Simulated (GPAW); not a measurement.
# Eu (Fm-3m) in GPAW: convergence with convergence criteria

Aim: find how far convergence criteria must go before the results for Eu settle, at PBE. This setting moves, with any that are tied to it; all else stays.

All numbers are computed with GPAW 26.7.0; they aren't measurements. Logs are shortened: lines on timing, memory, paths and dates and some standing lists are left out, and cuts for length are marked. The log counts tension as positive stress, the text compression.

### 1 The structure

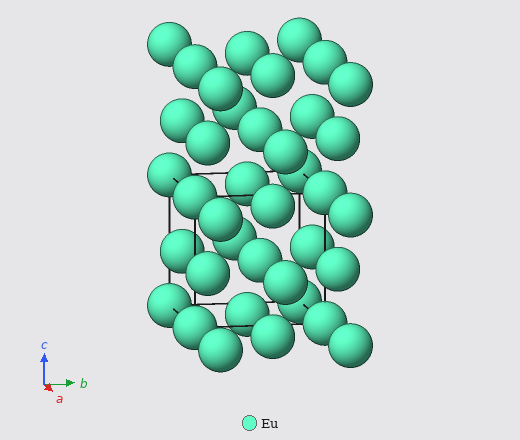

The structure, seen slightly off an axis (europium green).

This isn't the form of Eu at room conditions, which is bcc.

### 2 With convergence criteria density=0.001 energy=0.01 eigenstates=0.0001

run.py reads:

```python
from ase.dft.bandgap import bandgap
from ase.io import read, write
from ase.units import GPa
from gpaw import GPAW, PW

atoms = read('Eu.xyz')
atoms.set_initial_magnetic_moments([7.0])

calc = GPAW(mode=PW(800),
            xc='PBE',
            kpts={'size': (6, 6, 6), 'gamma': True},
            occupations={'name': 'fermi-dirac', 'width': 0.05},
            nbands=20,
            convergence={'density': 0.001, 'energy': 0.01, 'eigenstates': 0.0001},
            maxiter=100,
            txt='gpaw.txt')
atoms.calc = calc
energy = atoms.get_potential_energy()
forces = atoms.get_forces()
stress = atoms.get_stress()
calc.write('gs.gpw')
write('result.traj', atoms)
print(f'Energy: {energy:.6f} eV')
print('Forces (eV/A):')
print(forces.round(4))
print('Stress (GPa):', (stress / GPa).round(3))
print('Moments:', calc.get_magnetic_moments().round(3))
print('Fermi level:', round(calc.get_fermi_level(), 4), 'eV')
print(f'Gap: {bandgap(calc)[0]:.4f} eV, direct: {bandgap(calc, direct=True)[0]:.4f} eV')
```

Eu.xyz reads:

```xyz
1
Lattice="0.0000000000 2.7893026914 2.7893026914 2.7893026914 0.0000000000 2.7893026914 2.7893026914 2.7893026914 0.0000000000" Properties=species:S:1:pos:R:3 pbc="T T T"
Eu     0.0000000000      0.0000000000      0.0000000000
```

Potentials or basis: GPAW PAW data sets (gpaw-data 1.2.1), pw.

Command:

```
OMP_NUM_THREADS=1 python run.py
```

It took 36 s on 1 thread of Arm Neoverse V1, shared host; peak memory 0.21 GiB.

Results:

| Quantity | Value |
| --- | --- |
| Free energy | -9.9262 eV |
| Pressure | -0.5 GPa |
| Band gap on the k mesh | none (metal or under the smearing width) |
| Net moment | 7.41 μB per cell |
| Site moments | Eu +6.69 μB |

### 3 With convergence criteria default

Changes to run.py since step 2:

```diff
@@ -13,3 +13,2 @@
             nbands=20,
-            convergence={'density': 0.001, 'energy': 0.01, 'eigenstates': 0.0001},
             maxiter=100,
```

Eu.xyz is that of step 2.

Potentials or basis: GPAW PAW data sets (gpaw-data 1.2.1), pw.

Command:

```
OMP_NUM_THREADS=1 python run.py
```

Wall time 49 s (1 thread of Arm Neoverse V1, shared host); peak memory 0.21 GiB.

Results (log left out):

* Free energy: -9.9263 eV
* Pressure: -0.5 GPa
* Band gap on the k mesh: none (metal or under the smearing width)
* Net moment: 7.42 μB per cell
* Site moments: Eu +6.70 μB

### 4 With convergence criteria density=1e-05 energy=1e-05

Changes to run.py since step 3:

```diff
@@ -13,2 +13,3 @@
             nbands=20,
+            convergence={'density': 1e-05, 'energy': 1e-05},
             maxiter=100,
```

Eu.xyz is that of step 3.

Command:

```
OMP_NUM_THREADS=1 python run.py
```

Run time: 56 s. Hardware: 1 thread of Arm Neoverse V1, shared host; peak memory 0.21 GiB.

It converged, with:

```
Free energy            : -9.9263 eV
Pressure               : -0.5 GPa
Band gap on the k mesh : none (metal or under the smearing width)
Net moment             : 7.42 μB per cell
Site moments           : Eu +6.70 μB
```

### 5 With convergence criteria density=1e-05 forces=0.0001

Changes to run.py since step 4:

```diff
@@ -13,3 +13,3 @@
             nbands=20,
-            convergence={'density': 1e-05, 'energy': 1e-05},
+            convergence={'density': 1e-05, 'forces': 0.0001},
             maxiter=100,
```

Eu.xyz is that of step 4.

Command:

```
OMP_NUM_THREADS=1 python run.py
```

It took 57 s on 1 thread of Arm Neoverse V1, shared host; peak memory 0.21 GiB.

The run converged. Its results:

| Quantity | Value |
| --- | --- |
| Free energy | -9.9263 eV |
| Pressure | -0.5 GPa |
| Band gap on the k mesh | none (metal or under the smearing width) |
| Net moment | 7.42 μB per cell |
| Site moments | Eu +6.70 μB |

### 6 With convergence criteria density=1e-06 energy=1e-06 eigenstates=1e-10

Changes to run.py since step 5:

```diff
@@ -13,3 +13,3 @@
             nbands=20,
-            convergence={'density': 1e-05, 'forces': 0.0001},
+            convergence={'density': 1e-06, 'energy': 1e-06, 'eigenstates': 1e-10},
             maxiter=100,
```

Eu.xyz is that of step 5.

Potentials or basis: GPAW PAW data sets (gpaw-data 1.2.1), pw.

Command:

```
OMP_NUM_THREADS=1 python run.py
```

gpaw.txt:

```text
__  _  _
 | _ |_)|_||  |
 |__||  | ||/\| - 26.7.0

Input parameters:
  mode=PW(ecut=800.0),
  convergence={'density': 1e-06, 'energy': 1e-06, 'eigenstates': 1e-10},
  kpts=MonkhorstPack(size=(6, 6, 6), gamma=True),
  maxiter=100,
  nbands=20,
  occupations=Occupations(name='fermi-dirac', width=0.05),
  xc=XC(name='PBE')

Diagonalizing LCAO Hamiltonian
Converting LCAO to pw mode

       Eu

Atoms  # Å, Bohr magnetons
|   | symbol |        x |        y |        z |    initial magnetic moments |
|---|--------|----------|----------|----------|-----------------------------|
| 0 |     Eu | 0.000000 | 0.000000 | 0.000000 | ( 0.0000,  0.0000,  7.0000) |

Unit cell  # Å
| periodic |        x |        y |        z |  lengths |    angles |
|----------|----------|----------|----------|----------|-----------|
|      yes | 0.000000 | 2.789303 | 2.789303 | 3.944670 | 60.000000 |
|      yes | 2.789303 | 0.000000 | 2.789303 | 3.944670 | 60.000000 |
|      yes | 2.789303 | 2.789303 | 0.000000 | 3.944670 | 60.000000 |

Number of symmetries: 48
[... 51 lines left out ...]

BZ-sampling:
  Number of BZ points: 216
  Number of IBZ points: 16

  Monkhorst-Pack size: [6, 6, 6]
  Monkhorst-Pack shift: [0.08333333333333333, 0.08333333333333333, 0.08333333333333333]

K-points  # in reciprocal-cell coordinates
|     |                                coordinates |     weight |
|-----|--------------------------------------------|------------|
|   0 | (  0.00000000,   0.00000000,   0.00000000) | 0.00462963 |
|   1 | (  0.16666667,   0.16666667,   0.00000000) | 0.02777778 |
|   2 | (  0.16666667,   0.16666667,   0.16666667) | 0.03703704 |
|   3 | (  0.33333333,   0.16666667,   0.16666667) | 0.05555556 |
|   4 | (  0.33333333,   0.33333333,  -0.33333333) | 0.05555556 |
|   5 | (  0.33333333,   0.33333333,   0.00000000) | 0.02777778 |
|   6 | (  0.33333333,   0.33333333,   0.16666667) | 0.11111111 |
|   7 | (  0.33333333,   0.33333333,   0.33333333) | 0.03703704 |
|   8 | (  0.50000000,   0.33333333,  -0.33333333) | 0.11111111 |
|   9 | (  0.50000000,   0.33333333,  -0.16666667) | 0.05555556 |
| ... |                                            |            |
|  15 | (  0.50000000,   0.50000000,   0.50000000) | 0.01851852 |

Plane wave coefficients: 2252
Cutoff: 800.0 eV

Spin-components: 2 (collinear spins)
Bands:           20
Projectors:      8
Spin-degeneracy: 1
Datatype:        complex128

Parallelization:
  kpt:    1
  domain: 1
  band:   1

Density:
  Valence electrons: 17.0
  Components: 2
  Grid points: [27 27 27]
  Charge: 0.0  # |e|

Potential:
  Grid points: [27 27 27]

species:
  Eu:
    name:    Europium
    Z:       63.0
    valence: 17
    core:    46
    charge:  0.0  # [|e|]
    compensation charges:
      type: gauss
      rc: 0.35  # [Å]
      lmax: 2
    cutoffs:
      filter: 1.17  # [Å]
      core: 1.91  # [Å]
    projectors
    | kind |    occ | energy [eV] | rcut [Å] |
    |------|--------|-------------|----------|
    |   5s |  2.000 |     -44.666 |    1.164 |
    |   6s |  2.000 |      -3.623 |    1.164 |
    |   5p |  6.000 |     -23.775 |    1.164 |
    |   6p |  0.000 |      -1.197 |    1.164 |
    |   5d |  0.000 |      -1.557 |    1.164 |
    |   4f |  7.000 |      -2.712 |    1.164 |
    |    d |        |      25.654 |    1.164 |
    |    f |        |      24.500 |    1.164 |

    Using partial waves for Eu as LCAO basis

Reference energy: -295080.811612  # eV

eigensolver:
  PPCG
  Converge bands: occupied
  niter=2

density mixing:
  MSR1-Mixer
  Pratt-step length: 0.05
  Maximum mixing coefficient: 0.75
  Old densities: 10
  SVD Regularization: 0.005
  Good broyden scale: 1.0
  Trust region scale: 1.0
  Backstep threshold: 4.0
  History deletion threshold: 6.0
  Fourier metric: weight=20.0, sigma=0.015

occupation numbers:
  Fermi-Dirac:
    width: 0.0500  # eV

poisson solver:
  ecut: 6400.0  # eV

xc functional:
  name: PBE with 2 nearest neighbor stencil

convergence criteria:
- Maximum integral of absolute [dens]ity change: 1e-06 electrons / valence electron
- Maximum [total energy] change in last 3 cyles: 1e-06 eV / valence electron
- Maximum integral of absolute [eigenst]ate change: 1e-10 eV^2 / valence electron
maximum number of iterations: 100

SCF iterations
|iter     | |      energy | eigst |  dens |  magmom |
|---------|-|-------------|-------|-------|---------|
|iter:   1| |  -11.406090 | -1.17 |       |  +7.0164|
|iter:   2| |   -9.922795 | -1.06 | -0.45 |  +6.9318|
|iter:   3| |   -9.918171 | -3.28 | -1.37 |  +6.9503|
|iter:   4| |   -9.926509 | -2.58 | -1.40 |  +7.1206|
|iter:   5| |   -9.932042 | -3.80 | -1.37 |  +7.2627|
|iter:   6| |   -9.916677 | -2.69 | -1.42 |  +7.3437|
|iter:   7| |   -9.917196 | -4.08 | -2.22 |  +7.3484|
|iter:   8| |   -9.918939 | -4.07 | -2.36 |  +7.3923|
|iter:   9| |   -9.918413 | -4.90 | -2.46 |  +7.4003|
|iter:  10| |   -9.918280 | -5.51 | -2.82 |  +7.4031|
|iter:  11| |   -9.918284 | -6.35 | -3.06 |  +7.4075|
|iter:  12| |   -9.918263 | -5.98 | -3.23 |  +7.4156|
|iter:  13| |   -9.918269 | -7.29 | -4.08 |  +7.4159|
|iter:  14| |   -9.918278c| -7.62 | -4.29 |  +7.4162|
|iter:  15| |   -9.918280c| -8.09 | -4.70 |  +7.4163|
|iter:  16| |   -9.918280c| -8.72 | -4.81 |  +7.4164|
|iter:  17| |   -9.918280c|-10.12c| -5.99 |  +7.4164|
|iter:  18| |   -9.918280c|-10.83c| -6.54c|  +7.4164|

Converged in 18 steps
Energy contributions relative to reference atoms: (reference = -295080.811612)

Energy contributions:
  Kinetic:           8.580086
  Coulomb:          -6.635392
  Zero:              0.086143
  External:          0.000000
  Xc:              -11.941141
  Entropy:          -0.015953
  Spinorbit:         0.000000
  ----------------------------
  Free energy:      -9.926257
  Extrapolated:     -9.918280

dipole moment: (-30.975337, -30.975337, -30.975337)  # |e|*Ang

Total magnetic moment: (0.000000, 0.000000, 7.416433)

Local magnetic moments
|        x |        y |        z |
|----------|----------|----------|
| 0.000000 | 0.000000 | 6.696105 |  # Eu   0

Fermi level: 6.201
Eigenvalues  # (at kpt = [0.000, 0.000, 0.000])
| band index |      eig [eV] | occ [0-1] |      eig [eV] | occ [0-1] |
|------------|---------------|-----------|---------------|-----------|
|          0 |       -35.314 |     1.000 |       -32.163 |     1.000 |
|          1 |       -13.896 |     1.000 |       -11.489 |     1.000 |
|          2 |       -13.896 |     1.000 |       -11.489 |     1.000 |
|          3 |       -13.896 |     1.000 |       -11.489 |     1.000 |
|          4 |         1.948 |     1.000 |         2.810 |     1.000 |
|          5 |         5.655 |     1.000 |         9.171 |     0.000 |
[... 8 lines left out ...]
|         14 |         8.082 |     0.000 |        10.735 |     0.000 |
|         15 |         9.940 |     0.000 |        11.114 |     0.000 |
|        ... |               |           |               |           |
|         19 |        17.108 |     0.000 |        18.050 |     0.000 |

No gap
No difference between direct/indirect transitions

Forces  # eV/Ang
|        x |       y |       z |
|----------|---------|---------|
| -0.00000 | 0.00000 | 0.00000 |  # Eu   0

Stress tensor  # eV/Ang^3
|        x |         y |         z |
|----------|-----------|-----------|
| 0.002870 |  0.000000 |  0.000000 |
| 0.000000 |  0.002870 | -0.000000 |
| 0.000000 | -0.000000 |  0.002870 |

# Writing to gs.gpw (mode='')
```

stdout:

```text
Energy: -9.918280 eV
Forces (eV/A):
[[-0.  0.  0.]]
Stress (GPa): [ 0.46  0.46  0.46 -0.    0.    0.  ]
Moments: [6.696]
Fermi level: 6.2013 eV
Gap: 0.0000 eV, direct: 0.0000 eV
```

It took 60 s on 1 thread of Arm Neoverse V1, shared host; peak memory 0.21 GiB.

What came out:

* Free energy: -9.9263 eV
* Pressure: -0.5 GPa
* Band gap on the k mesh: none (metal or under the smearing width)
* Net moment: 7.42 μB per cell
* Site moments: Eu +6.70 μB

### 7 Result

| convergence criteria | energy less the tightest run, at zero smearing (meV/atom) | pressure (GPa) | SCF cycles | CPU time (s) | peak memory (GiB) |
| --- | --- | --- | --- | --- | --- |
| density=0.001 energy=0.01 eigenstates=0.0001 | 0.00 | -0.53 | 11 | 36 | 0.21 |
| default | 0.00 | -0.46 | 14 | 49 | 0.21 |
| density=1e-05 energy=1e-05 | 0.00 | -0.46 | 17 | 56 | 0.21 |
| density=1e-05 forces=0.0001 | 0.00 | -0.46 | 18 | 57 | 0.21 |
| density=1e-06 energy=1e-06 eigenstates=1e-10 | 0.00 | -0.46 | 18 | 60 | 0.21 |

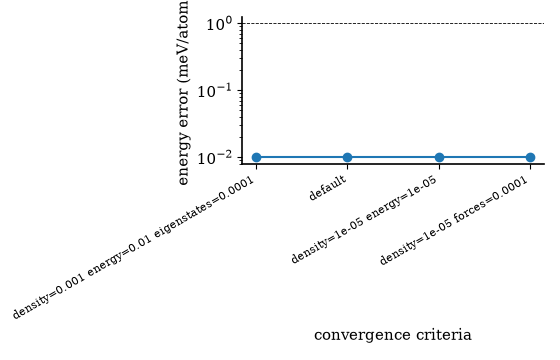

Size of the energy error against the tightest run, which is left out; errors under 0.01 meV/atom are drawn at 0.01, and the dashed line marks 1 meV/atom.

Against the tightest run, the energy stays within 1 meV/atom from density=0.001 energy=0.01 eigenstates=0.0001 on; the pressure stays within 0.1 GPa from density=0.001 energy=0.01 eigenstates=0.0001 on. The tightest run that finished is the yardstick and may itself not be fully converged.

Caveats: one-centre terms of the f shell are cut off; spin-orbit coupling is left out, which moves the levels of the heavy elements.
